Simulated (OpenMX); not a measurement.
# YN: 7 runs along one coordinate

System: YN (2 atoms in the cell).
Method: Kohn-Sham DFT of a periodic cell, PBE, OpenMX 2013 PBE set, no spin polarisation (OpenMX 3.8.5).

The 7 runs differ only in the geometry, by an even scaling of the cell at fixed fractional positions. The structure derives from a Materials Project entry.

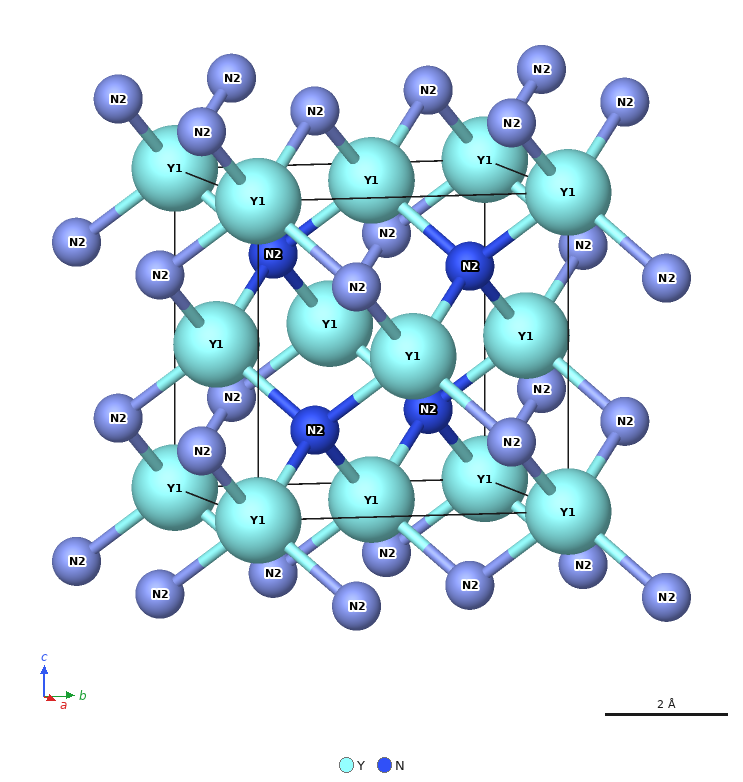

Figure 1. The structure of run 4 (ball-and-stick view of the cell 4 times as large as that of the calculation, set on its symmetry axes, seen slightly off an axis; neighbours outside the cell are drawn fainter; atoms are numbered from 1 in the order of the input).

## Input of run 4
```
System.CurrrentDirectory             ./
System.Name                          YN
DATA.PATH                            ./DFT_DATA13
level.of.stdout                      1
level.of.fileout                     1
Species.Number                       2
<Definition.of.Atomic.Species
  Y   Y8.0-s3p2d2            Y_PBE13
  N   N6.0-s2p2d1            N_PBE13
Definition.of.Atomic.Species>

Atoms.Number                         2
Atoms.SpeciesAndCoordinates.Unit     FRAC
<Atoms.SpeciesAndCoordinates
    1  Y     0.0000000000    0.0000000000    0.0000000000   5.500  5.500
    2  N     0.2500000000    0.2500000000    0.2500000000   2.500  2.500
Atoms.SpeciesAndCoordinates>

Atoms.UnitVectors.Unit               Ang
<Atoms.UnitVectors
     0.0000000000    2.6479930000    2.6479930000
     2.6479930000    0.0000000000    2.6479930000
     2.6479930000    2.6479930000    0.0000000000
Atoms.UnitVectors>

scf.XcType                           GGA-PBE
scf.SpinPolarization                 off
scf.ElectronicTemperature            580.226
scf.energycutoff                     400.0
scf.maxIter                          100
scf.EigenvalueSolver                 band
scf.Kgrid                            9 9 9
scf.Mixing.Type                      rmm-diisk
scf.Init.Mixing.Weight               0.05
scf.Min.Mixing.Weight                0.001
scf.Max.Mixing.Weight                0.3
scf.Mixing.History                   25
scf.Mixing.StartPulay                8
scf.criterion                        1.0e-8
scf.stress.tensor                    on
MD.Type                              nomd
```

Command:
```bash
openmx YN.dat -nt 1 > YN.std
```

Lattice vectors (Å) and fractional positions of run 4:
```
   0.000000    2.647993    2.647993
   2.647993    0.000000    2.647993
   2.647993    2.647993    0.000000
Y   0.000000  0.000000  0.000000
N   0.250000  0.250000  0.250000
```

Run 6 has the same physical settings and fractional positions; its lattice vectors (Å) are:
```
   0.000000    2.682839    2.682839
   2.682839    0.000000    2.682839
   2.682839    2.682839    0.000000
```

## Results, with one run withheld

```csv
run,volume per atom (Å³),"free energy per atom, from the lowest run given (meV)",gap on the mesh (eV)
1,17.453,23.33,2.23
2,17.825,9.65,2.22
3,18.196,2.04,2.21
4,18.567,0.00,2.20
5,18.939,2.92,2.19
6,19.310,?,?
7,19.681,21.96,2.17
```

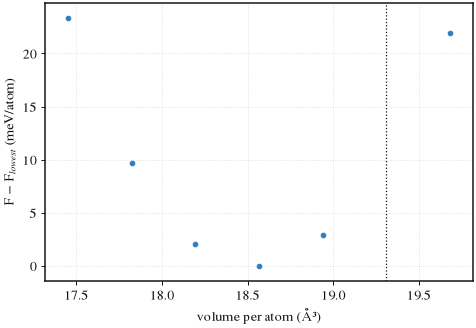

Figure 2. Free energy per atom of the runs given; the dotted line marks run 6.

Fit the runs given and predict run 6.

A cubic polynomial in V^(−2/3) (the Birch–Murnaghan form), fitted to the 6 runs given, misses them by at most 0.02 meV per atom. With x = V^(−2/3) − 0.14338 Å⁻², it reads F = 0.18779 + 791.18 x + 6.9272e+05 x² − 3.2311e+05 x³ (meV per atom). At run 6 it gives 10.39 meV per atom, and the run itself gives 10.39. The fit has its minimum at 18.530 Å³ per atom, where V d²F/dV² gives 109 GPa: the bulk modulus at this level, since symmetry fixes the shape and the positions. The gap on the mesh goes, without turning, from 2.23 eV in run 1 to 2.17 eV in run 7; run 6 has 2.18 eV. These are gaps of this functional on this mesh, which can miss the band edges; they aren't the measured gap.

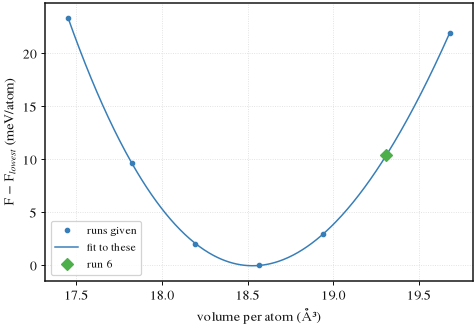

Figure 3. The fit and the withheld run.

## Some lines of the output (run 6)
```
[...]
  Cell_Volume =    260.621560236543 (Bohr^3)
        Total energy (Hartree) at MD = 1
   kloop=0
   kloop=1
   kloop=364
```

Notes: With a small basis of atomic orbitals these values can differ much from converged plane-wave results.

Timing: 7 timed runs behind this (PBE single point; inputs of 2 atoms) needed 55 to 69 s of wall time each (median 64 s), on one thread of Arm Neoverse V2. The hosts were shared with other jobs.
